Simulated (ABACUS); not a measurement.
# CoO (R-3m) in ABACUS: equation of state

Aim: energy against volume of CoO in PBEsol, for its equilibrium volume and stiffness.

All numbers are computed with ABACUS 3.10.1; they aren't measurements. Logs are shortened: lines on timing, memory, paths and dates and some standing lists are left out, and cuts for length are marked.

## (1) The structure

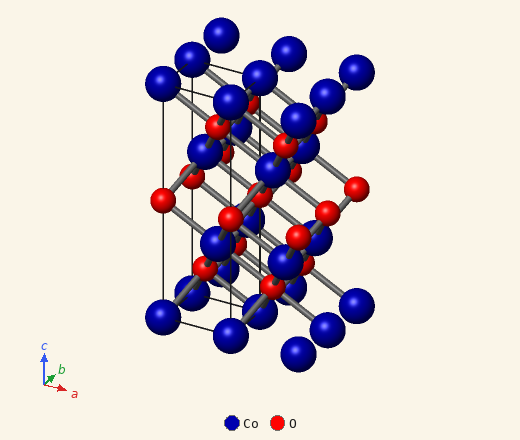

The structure, seen slightly off an axis (cobalt blue, oxygen red).

The cell is a database's computed one.

## (2) Equation of state, PBEsol, collinear spin, ferromagnetic start, 9.00 Å³/atom (volume scaled by 0.94)

Contents of INPUT:

```
INPUT_PARAMETERS
suffix              CoO
calculation         scf
basis_type          pw
pseudo_dir          ./
symmetry            1
dft_functional      pbesol
ecutwfc             97
pseudo_rcut         7
nspin               2
nbands              17
ks_solver           dav
smearing_method     fd
smearing_sigma      0.00367493
scf_thr             1e-08
scf_nmax            100
mixing_type         broyden
mixing_beta         0.4
cal_force           1
cal_stress          1
kpar                4
```

Contents of STRU:

```
ATOMIC_SPECIES
Co 58.9332 Co.upf
O 15.9990 O.upf

LATTICE_CONSTANT
1.8897261246

LATTICE_VECTORS
1.4747370529 0.8514398345 2.3901185036
-1.4747370529 0.8514398345 2.3901185036
0.0000000000 -1.7028796690 2.3901185036

ATOMIC_POSITIONS
Direct

Co
0.0
1
0.0000000000 0.0000000000 0.0000000000 1 1 1 mag 2

O
0.0
1
0.5000000000 0.5000000000 0.5000000000 1 1 1 mag 0
```

Contents of KPT:

```
K_POINTS
0
Gamma
11 11 11 0 0 0
```

Potentials or basis: PseudoDojo NC SR 0.4.1 PBEsol standard, plane waves.

On the command line:

```bash
$ OMP_NUM_THREADS=1 mpirun -np 4 abacus > log
```

running log:

```text
ABACUS v3.10.1

               Atomic-orbital Based Ab-initio Computation at UStc

 ------------------------------------------------------------------------------------

 READING GENERAL INFORMATION
                           global_out_dir = OUT.CoO/
                           global_in_card = INPUT
                               pseudo_dir = ./
                              orbital_dir =
                                    DSIZE = 4
                                    GSIZE = 1

 READING UNITCELL INFORMATION
                                    ntype = 2
                  lattice constant (Bohr) = 1.88973
              lattice constant (Angstrom) = 1

 READING ATOM TYPE 1
                               atom label = Co
                      L=0, number of zeta = 1
                      L=1, number of zeta = 1
                      L=2, number of zeta = 1
             number of atom for this type = 1
               magnetization of element 1 = 2

 READING ATOM TYPE 2
                               atom label = O
                      L=0, number of zeta = 1
                      L=1, number of zeta = 1
                      L=2, number of zeta = 1
             number of atom for this type = 1
               magnetization of element 2 = 0

                        TOTAL ATOM NUMBER = 2
DIRECT COORDINATES
    atom                   x                   y                   z     mag                  vx                  vy                  vz
taud_Co1            0.0000000000        0.0000000000        0.0000000000  2.0000        0.0000000000        0.0000000000        0.0000000000
taud_O1            0.5000000000        0.5000000000        0.5000000000  0.0000        0.0000000000        0.0000000000        0.0000000000

                          Volume (Bohr^3) = 121.517
                             Volume (A^3) = 18.0069

 Lattice vectors: (Cartesian coordinate: in unit of a_0)
             +1.47474            +0.85144            +2.39012
             -1.47474            +0.85144            +2.39012
                   +0            -1.70288            +2.39012
 Reciprocal vectors: (Cartesian coordinate: in unit of 2 pi/a_0)
            +0.339043           +0.195747           +0.139463
            -0.339043           +0.195747           +0.139463
                   +0           -0.391494           +0.139463
 The esolver type has been set to : ksdft_pw

                PAO radial cut off (Bohr) = 7

 Read in pseudopotential file is Co.upf
                     pseudopotential type = NC
          exchange-correlation functional = PBESOL
                 nonlocal core correction = 1
                        valence electrons = 17
                                     lmax = 2
                           number of zeta = 4
                     number of projectors = 6
[... 212 lines left out ...]

 Make real space PAO into reciprocal space.
       max mesh points in Pseudopotential = 701
     dq(describe PAO in reciprocal space) = 0.01
                                    max q = 1186

 number of pseudo atomic orbitals for Co is 4
WARNING: norm of atomic wavefunction # 3 of atomic type Co is 0.999987, renormalized
WARNING: norm of atomic wavefunction # 4 of atomic type Co is 0.99734, renormalized

 number of pseudo atomic orbitals for O is 2
WARNING: norm of atomic wavefunction # 2 of atomic type O is 0.999978, renormalized

 -------------------------------------------
 SELF-CONSISTENT
 -------------------------------------------
                                 init_chg = atomic

 PW ALGORITHM --------------- ION=   1  ELEC=   1--------------------------------
 Notice: Threshold on eigenvalues was too large.
 hsover_error=0.23 > DRHO=0.163607
 Origin diag ethr = 0.01
 New diag ethr = 0.000711334
          total magnetism (Bohr mag/cell) = 2.30718
       absolute magnetism (Bohr mag/cell) = 2.30721
                        nelec for spin up = 12.6536
                      nelec for spin down = 10.3464

 Density error is 0.163935646689
                          Error Threshold = 0.000711334120057
----------------------------------------------------------
     Energy           Rydberg                 eV
----------------------------------------------------------
 E_KohnSham     -338.5046991750      -4605.5927085555
 E_Harris       -338.0035894703      -4598.7747612482
 E_Fermi        1.1065770138         15.0557526629
----------------------------------------------------------
[... 151 lines left out ...]
 Density error is 5.24557294002e-09
                          Error Threshold = 5.62705191465e-11
----------------------------------------------------------
     Energy           Rydberg                 eV
----------------------------------------------------------
 E_KohnSham     -338.5412792689      -4606.0904062661
 E_KS(sigma->0) -338.5401533695      -4606.0750876194
 E_Harris       -338.5411739443      -4606.0889732512
 E_band         -19.9848411327       -271.9077130295
 E_one_elec     -144.9150666310      -1971.6706322314
 E_Hartree      88.1195946265        1198.9285923703
 E_xc           -63.9542693714       -870.1424748778
 E_Ewald        -217.7892860942      -2963.1752542338
 E_entropy(-TS) -0.0022517987        -0.0306372933
 E_descf        0.0000000000         0.0000000000
 E_exx          0.0000000000         0.0000000000
 E_Fermi        1.1411204829         15.5257406721
----------------------------------------------------------

 charge density convergence is achieved
 final etot is -4606.0904063 eV
 EFERMI = 15.525740672 eV

 STATE ENERGY(eV) AND OCCUPATIONS    NSPIN == 2
SPIN UP :
 1/37 kpoint (Cartesian) = 0.0000 0.0000 0.0000 (1947 pws)
       1       -80.8904    0.000751315
       2       -44.3724    0.000751315
       3       -44.3724    0.000751315
       4       -44.3650    0.000751315
       5       -5.38444    0.000751315
       6        11.9072    0.000751315
[... 9 lines left out ...]
      16        33.8419        0.00000
[... 82 lines left out ...]
       4       -44.3728     0.00450789
       5       -3.96254     0.00450789
       6        6.62932     0.00450789
[... 9 lines left out ...]
      16        29.2802        0.00000
      17        29.3924        0.00000

[... levels at 68 further k points ...]

------------------------------------------------------------------------------------------
 TOTAL-FORCE (eV/Angstrom)
------------------------------------------------------------------------------------------
                       Co1         0.0000000000         0.0000000000         0.0000000000
                        O1         0.0000000000         0.0000000000         0.0000000000
------------------------------------------------------------------------------------------

----------------------------------------------------------------
 TOTAL-STRESS (KBAR)
----------------------------------------------------------------
        16.4638097222        -0.0000000000         0.0000000000
        -0.0000000000        16.4638097212        -0.0000000000
        -0.0000000000         0.0000000000        10.1861596238
----------------------------------------------------------------
 TOTAL-PRESSURE: 14.371260 KBAR

 --------------------------------------------
 !FINAL_ETOT_IS -4606.0904062660692944 eV
 --------------------------------------------
```

stdout:

```text
ABACUS v3.10.1

               Atomic-orbital Based Ab-initio Computation at UStc

%%%%%%%%%%%%%%%%%%%%%%%%%%%%%%%%%%%%%%%%%%%%%%%%%%%%%%%%%%%%%%%%%%%%%%%%%%%%%%%%%%%%%%%%%%%%%%%%%%%%%%%%%
 Warning: the number of valence electrons in pseudopotential > 9 for Co: [Ar] 3d7 4s2
[... 37 lines left out ...]
 TOTAL-STRESS (KBAR)
----------------------------------------------------------------
        16.4638097222        -0.0000000000         0.0000000000
        -0.0000000000        16.4638097212        -0.0000000000
        -0.0000000000         0.0000000000        10.1861596238
----------------------------------------------------------------
 TOTAL-PRESSURE: 14.371260 KBAR
```

Wall time 30 s (4 MPI ranks of AMD EPYC 9R45 (Zen 5), shared host); peak memory 0.48 GiB.

Results:

```yaml
Free_energy: -4606.0904 eV
Pressure: 1.4 GPa
Band_gap_on_the_k_mesh: none (metal or under the smearing width)
Net_moment: 2.84 μB per cell
Absolute_moment: 2.86 μB per cell
```

Caveat: a cell with one magnetic atom can't hold antiferromagnetic order, which such compounds often take; semilocal functionals often make such compounds metallic where correlation or magnetic order opens a gap, which also shifts bond lengths.

## (3) Equation of state, PBEsol, collinear spin, ferromagnetic start, 9.20 Å³/atom (volume scaled by 0.96)

INPUT is that of step 2.

Edit STRU of step 2 so:

```diff
@@ -8,5 +8,5 @@
 LATTICE_VECTORS
-1.4747370529 0.8514398345 2.3901185036
--1.4747370529 0.8514398345 2.3901185036
-0.0000000000 -1.7028796690 2.3901185036
+1.4851228673 0.8574360872 2.4069508786
+-1.4851228673 0.8574360872 2.4069508786
+0.0000000000 -1.7148721745 2.4069508786
```

KPT is that of step 2.

Potentials or basis: PseudoDojo NC SR 0.4.1 PBEsol standard, plane waves.

On the command line:

```bash
$ OMP_NUM_THREADS=1 mpirun -np 4 abacus > log
```

Run time: 31 s. Hardware: 4 MPI ranks of AMD EPYC 9R45 (Zen 5), shared host; peak memory 0.48 GiB.

It converged, with:

```yaml
Free_energy: -4606.0892 eV
Pressure: -2.5 GPa
Band_gap_on_the_k_mesh: none (metal or under the smearing width)
Net_moment: 2.89 μB per cell
Absolute_moment: 2.91 μB per cell
```

Caveat: a cell with one magnetic atom can't hold antiferromagnetic order, which such compounds often take; semilocal functionals often make such compounds metallic where correlation or magnetic order opens a gap, which also shifts bond lengths.

## (4) Equation of state, PBEsol, collinear spin, ferromagnetic start, 9.39 Å³/atom (volume scaled by 0.98)

INPUT is that of step 3.

Edit STRU of step 3 so:

```diff
@@ -8,5 +8,5 @@
 LATTICE_VECTORS
-1.4851228673 0.8574360872 2.4069508786
--1.4851228673 0.8574360872 2.4069508786
-0.0000000000 -1.7148721745 2.4069508786
+1.4953654176 0.8633496264 2.4235510644
+-1.4953654176 0.8633496264 2.4235510644
+0.0000000000 -1.7266992528 2.4235510644
```

KPT is that of step 3.

On the command line:

```bash
$ OMP_NUM_THREADS=1 mpirun -np 4 abacus > log
```

It took 29 s on 4 MPI ranks of AMD EPYC 9R45 (Zen 5), shared host; peak memory 0.48 GiB.

It converged, with:

```
Free energy            : -4606.0791 eV
Pressure               : -6.0 GPa
Band gap on the k mesh : none (metal or under the smearing width)
Net moment             : 2.94 μB per cell
Absolute moment        : 2.96 μB per cell
```

Caveat: a cell with one magnetic atom can't hold antiferromagnetic order, which such compounds often take; semilocal functionals often make such compounds metallic where correlation or magnetic order opens a gap, which also shifts bond lengths.

## (5) Equation of state, PBEsol, collinear spin, ferromagnetic start, 9.58 Å³/atom

INPUT is that of step 4.

Edit STRU of step 4 so:

```diff
@@ -8,5 +8,5 @@
 LATTICE_VECTORS
-1.4953654176 0.8633496264 2.4235510644
--1.4953654176 0.8633496264 2.4235510644
-0.0000000000 -1.7266992528 2.4235510644
+1.5054695445 0.8691832468 2.4399269062
+-1.5054695445 0.8691832468 2.4399269062
+0.0000000000 -1.7383664936 2.4399269062
```

KPT is that of step 4.

On the command line:

```bash
$ OMP_NUM_THREADS=1 mpirun -np 4 abacus > log
```

Wall time 29 s (4 MPI ranks of AMD EPYC 9R45 (Zen 5), shared host); peak memory 0.48 GiB.

Results (log left out):

```
Free energy            : -4606.0608 eV
Pressure               : -9.4 GPa
Band gap on the k mesh : none (metal or under the smearing width)
Net moment             : 2.97 μB per cell
Absolute moment        : 2.99 μB per cell
```

Caveat: a cell with one magnetic atom can't hold antiferromagnetic order, which such compounds often take; semilocal functionals often make such compounds metallic where correlation or magnetic order opens a gap, which also shifts bond lengths.

## (6) Equation of state, PBEsol, collinear spin, ferromagnetic start, 9.77 Å³/atom (volume scaled by 1.02)

INPUT is that of step 5.

Edit STRU of step 5 so:

```diff
@@ -8,5 +8,5 @@
 LATTICE_VECTORS
-1.5054695445 0.8691832468 2.4399269062
--1.5054695445 0.8691832468 2.4399269062
-0.0000000000 -1.7383664936 2.4399269062
+1.5154398320 0.8749395950 2.4560858334
+-1.5154398320 0.8749395950 2.4560858334
+0.0000000000 -1.7498791900 2.4560858334
```

KPT is that of step 5.

Potentials or basis: PseudoDojo NC SR 0.4.1 PBEsol standard, plane waves.

On the command line:

```bash
$ OMP_NUM_THREADS=1 mpirun -np 4 abacus > log
```

It took 29 s on 4 MPI ranks of AMD EPYC 9R45 (Zen 5), shared host; peak memory 0.48 GiB.

It converged, with:

| Quantity | Value |
| --- | --- |
| Free energy | -4606.0347 eV |
| Pressure | -12.5 GPa |
| Band gap on the k mesh | none (metal or under the smearing width) |
| Net moment | 2.99 μB per cell |
| Absolute moment | 3.01 μB per cell |

Caveat: a cell with one magnetic atom can't hold antiferromagnetic order, which such compounds often take; semilocal functionals often make such compounds metallic where correlation or magnetic order opens a gap, which also shifts bond lengths.

## (7) Equation of state, PBEsol, collinear spin, ferromagnetic start, 9.96 Å³/atom (volume scaled by 1.04)

INPUT is that of step 6.

Edit STRU of step 6 so:

```diff
@@ -8,5 +8,5 @@
 LATTICE_VECTORS
-1.5154398320 0.8749395950 2.4560858334
--1.5154398320 0.8749395950 2.4560858334
-0.0000000000 -1.7498791900 2.4560858334
+1.5252806262 0.8806211801 2.4720348897
+-1.5252806262 0.8806211801 2.4720348897
+0.0000000000 -1.7612423603 2.4720348897
```

KPT is that of step 6.

On the command line:

```bash
$ OMP_NUM_THREADS=1 mpirun -np 4 abacus > log
```

Run time: 29 s. Hardware: 4 MPI ranks of AMD EPYC 9R45 (Zen 5), shared host; peak memory 0.52 GiB.

The run converged. Its results:

```
Free energy            : -4606.0014 eV
Pressure               : -15.3 GPa
Band gap on the k mesh : none (metal or under the smearing width)
Net moment             : 3.00 μB per cell
Absolute moment        : 3.01 μB per cell
```

Caveat: a cell with one magnetic atom can't hold antiferromagnetic order, which such compounds often take; semilocal functionals often make such compounds metallic where correlation or magnetic order opens a gap, which also shifts bond lengths.

## (8) Equation of state, PBEsol, collinear spin, ferromagnetic start, 10.15 Å³/atom (volume scaled by 1.06)

INPUT is that of step 7.

Edit STRU of step 7 so:

```diff
@@ -8,5 +8,5 @@
 LATTICE_VECTORS
-1.5252806262 0.8806211801 2.4720348897
--1.5252806262 0.8806211801 2.4720348897
-0.0000000000 -1.7612423603 2.4720348897
+1.5349960513 0.8862303835 2.4877807593
+-1.5349960513 0.8862303835 2.4877807593
+0.0000000000 -1.7724607669 2.4877807593
```

KPT is that of step 7.

On the command line:

```bash
$ OMP_NUM_THREADS=1 mpirun -np 4 abacus > log
```

It took 38 s on 4 MPI ranks of AMD EPYC 9R45 (Zen 5), shared host; peak memory 0.52 GiB.

The run converged. Its results:

* Free energy: -4605.9617 eV
* Pressure: -17.9 GPa
* Band gap on the k mesh: none (metal or under the smearing width)
* Net moment: 3.00 μB per cell
* Absolute moment: 3.02 μB per cell

Caveat: a cell with one magnetic atom can't hold antiferromagnetic order, which such compounds often take; semilocal functionals often make such compounds metallic where correlation or magnetic order opens a gap, which also shifts bond lengths.

## (9) Equation of state, PBEsol, collinear spin, ferromagnetic start

Potentials or basis: PseudoDojo NC SR 0.4.1 PBEsol standard, plane waves.

This step only gathers the single runs of the series.

What came out:

```
Equilibrium volume                        : 9.07 Å³/atom (rough: see the caveat)
Bulk modulus at fixed shape and positions : 185 GPa (rough)
```

Energy against volume, from the lowest point:
| volume (Å³/atom) | energy (meV/atom) |
| --- | --- |
| 9.003 | 0.00 |
| 9.195 | 0.61 |
| 9.387 | 5.66 |
| 9.578 | 14.83 |
| 9.770 | 27.86 |
| 9.961 | 44.49 |
| 10.153 | 64.36 |

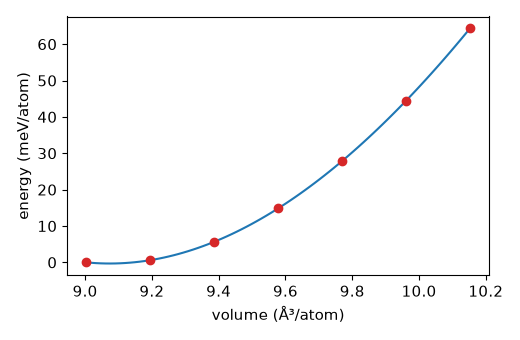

Energy against volume with the fitted curve.

Caveat: the fit is doubtful: noisy points or a state that changes with volume; the cell was scaled at fixed shape and fractional positions, which overstates the stiffness of a crystal with free parameters, most of all of layers and chains.
